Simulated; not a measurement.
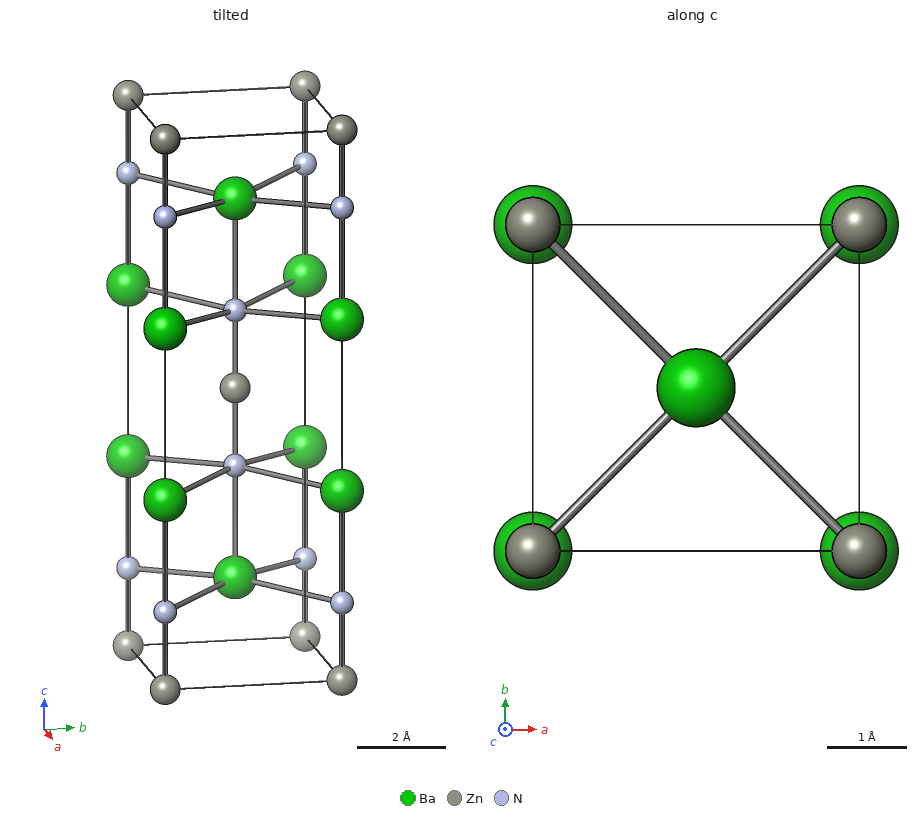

We look at a ball-and-stick model of the crystal slightly off an axis and along the c axis. One conventional unit cell is outlined, and atoms on its boundary appear in each equivalent place.

Caption:

Formula: Ba₂ZnN₂. Its lattice is body-centred tetragonal, its space group I4/mmm (No. 139). Cell content 4 Ba, 2 Zn, 4 N; Z = 2. Ba bonds to five N in a distorted square pyramidal arrangement at about 2.7 to 2.9 Å. Each Zn atom is coordinated by two N in a linear arrangement at about 1.8 Å. N is surrounded by five Ba and one Zn in a distorted octahedral arrangement (about 2.7 to 2.9 Å to Ba, 1.8 Å to Zn). With all bonds counted the structure is a three-dimensional framework. Leaving out the bonds to Ba, what remains is separate ZnN2 groups.

The structure comes from a structure as deposited in the Crystallography Open Database. Earlier steps of the study may have refined or changed the cell and positions. The program was used for an electronic-structure calculation on it.

Timing: the run behind this (5 atoms in its input) took 6.1 min of wall time on 2 threads (processor not recorded). The program was a development build.
